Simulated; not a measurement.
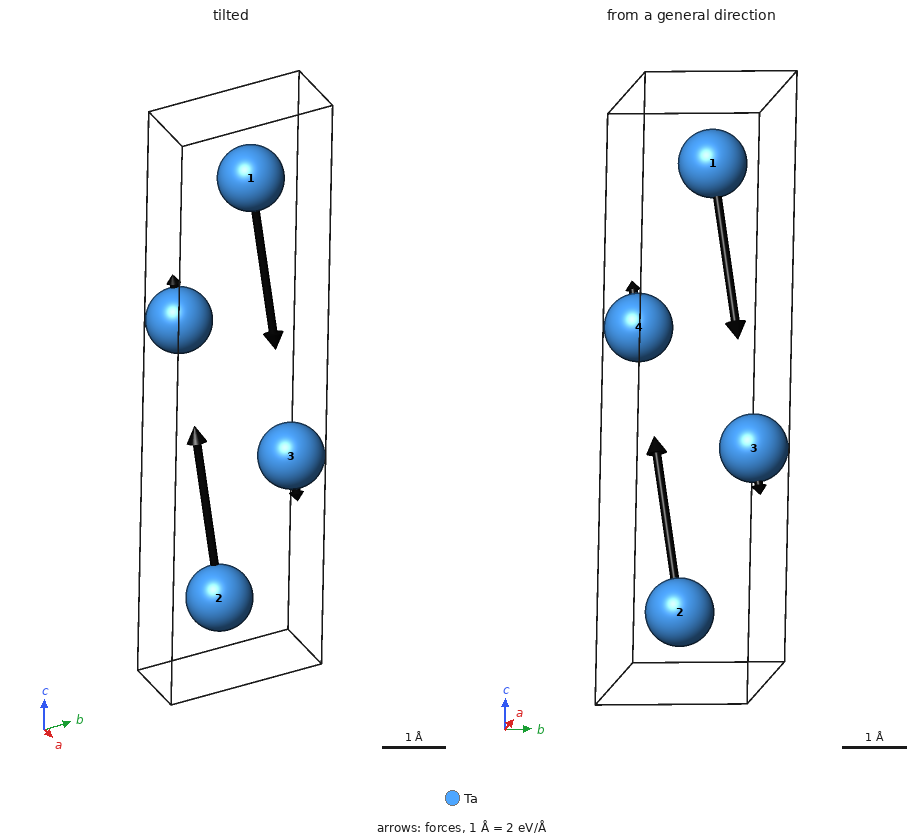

Spheres-only representation of a periodic structure, projected slightly off an axis and from a general direction. One simulation cell is framed, with atoms on its boundary repeated. The arrows are the computed forces on the atoms.

System: Ta. Method used: DFT PBEsol, scalar-relativistic, plane waves, PAW. It ran with 420 eV cutoff, a 22×22×7 k-point mesh, Gaussian smearing of 0.15 eV, no spin polarisation.

Are the atoms in equilibrium?

No. The atoms still feel forces of up to about 4.7 eV/Å, far above a usual threshold of 0.01 to 0.03 eV/Å.

Find the atom with the largest force.

Ta1 and Ta2, about 4.7 eV/Å.

The model was built from a structure as deposited in the Crystallography Open Database. The cell was then strained or its atoms displaced on purpose. A calculation with the program used it as input.

Timing: the PBEsol single point behind this (4 atoms in its input) took 34 s on 2 threads of Arm Neoverse V2, with a peak memory of 1.4 GiB. The host was shared, so the time is rough. The program was a development build.
